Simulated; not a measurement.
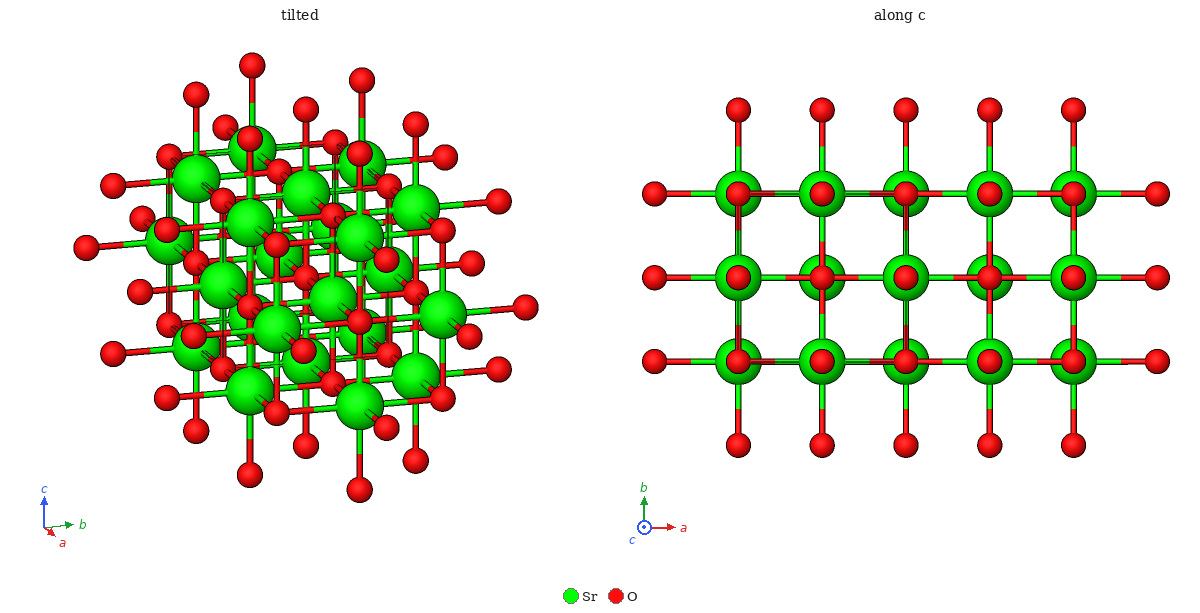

An orthographic ball-and-stick view of the structure, slightly off an axis and along the c axis. The solid frame is a single conventional unit cell within a 2×1×1 block. Some atoms of the next cells are drawn as well.

SrO, space group Fm-3m (No. 225), a = 5.19 Å, b = 5.19 Å, c = 5.19 Å, α = 90.00°, β = 90.00°, γ = 90.00°.

Calculation details: DFT PBE, scalar-relativistic, plane waves, PAW; a cutoff energy of 420 eV, k-points about 0.26 Å⁻¹ apart, Gaussian smearing of 0.02 eV, no spin polarisation.

Q: What does the calculation say: metal or gapped?

A: An insulator at this level, with a gap of 3.33 eV.

Q: What pressure does the calculation give for this cell?

A: The computed pressure is 0.0 GPa, close to zero.

The structure was taken from a structure listed in the Materials Project. Earlier steps of the study may have refined or changed the cell and positions. A calculation with the program used it as input.

Timing: the run behind this (2 atoms in its input) needed 0.58 s of wall time on 8 threads of Arm Neoverse V2, with a peak memory of 0.29 GiB. The host was shared with other jobs. The program was a development build.
